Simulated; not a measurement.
```
CELL_PARAMETERS angstrom
3.83552 0.00000 -3.83552
-3.83552 3.83552 0.00000
4.60262 4.60262 4.60262
ATOMIC_POSITIONS crystal
Bi 0.00000 0.00000 0.00000
Bi 0.66667 0.33333 0.33333
Bi 0.33333 0.66667 0.66667
Te 0.33333 0.66667 0.16667
Te 0.00000 0.00000 0.50000
Te 0.66667 0.33333 0.83333
```

Space group R-3m; computed pressure about −4 GPa in this cell; computed without spin polarisation.

Computed with DFT r2SCAN, scalar-relativistic, plane waves, PAW.

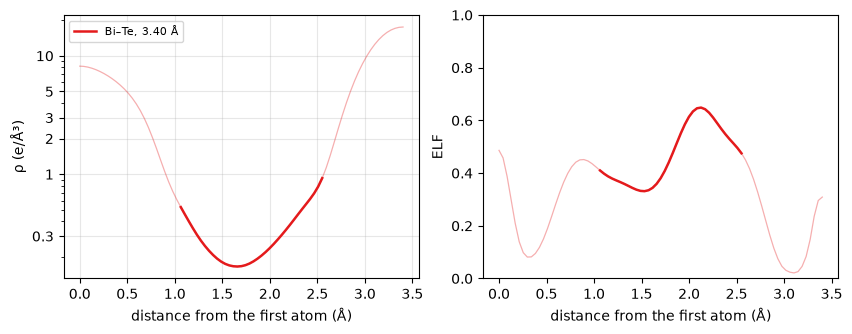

BiTe. Valence electron density and ELF along straight lines between neighbouring atoms. Thin, pale parts lie inside the atomic spheres.

In a PAW calculation such maps are meaningful between the atoms, not at the nuclei.

What can be read from the curves?

Answer. Bi–Te (3.40 Å): ρ is about 0.17 e/Å³ halfway; the ELF peaks at about 0.65 in the valence shell of Te, 1.3 Å from its nucleus, and drops to about 0.35 between the two atoms.

Run time: the r2SCAN single point behind this (2 atoms in its input) took 26 s (wall time) on one thread of Intel Xeon 6975P-C (Granite Rapids), with a peak memory of 0.8 GiB. The host was shared, and the program was a development build.
